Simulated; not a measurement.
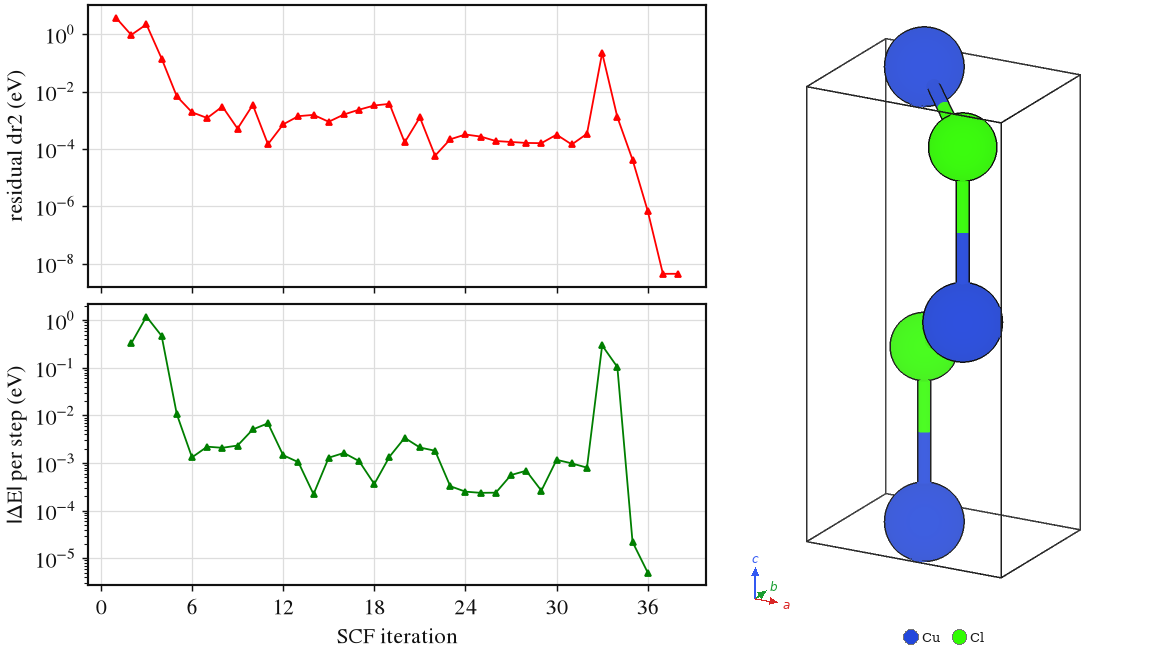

Beside the plot: the structure in its conventional cell.

Plot: SCF iterations of a calculation: density residual dr2, step-to-step change of the Harris–Foulkes energy. The run: CuCl (P6_3mc, 4 atoms in the cell), by DFT, PBE+U, PAW, plane waves, scalar-relativistic; cutoff 420 eV, 6×6×3 k-mesh, Fermi–Dirac smearing of 0.05 eV, collinear spins, U = 4.9 eV on Cu d. Setting under test: total moment fixed at 4 muB. Energy differences below 3 × 10⁻⁶ eV aren't drawn. dr2 is the charge part; the magnetisation has a residual of its own.

The run converged; it took 38 iterations. Up to iteration 32 density mixing fails to converge: after 2 sharp jumps up on the way, the residual stalls around 2 × 10⁻⁴ from about step 23 on. After iteration 32 the program gave up density mixing and went on by direct minimisation of the free energy, which closed the SCF. From the first spectrum the program read the system as a metal and chose the Kerker preconditioner. The residual starts near 4 and ends near 4 × 10⁻⁹ eV.

Run time: the run behind this (4 atoms in its input) took 26 s (wall time) on 2 threads (processor not recorded). The program was a development build.
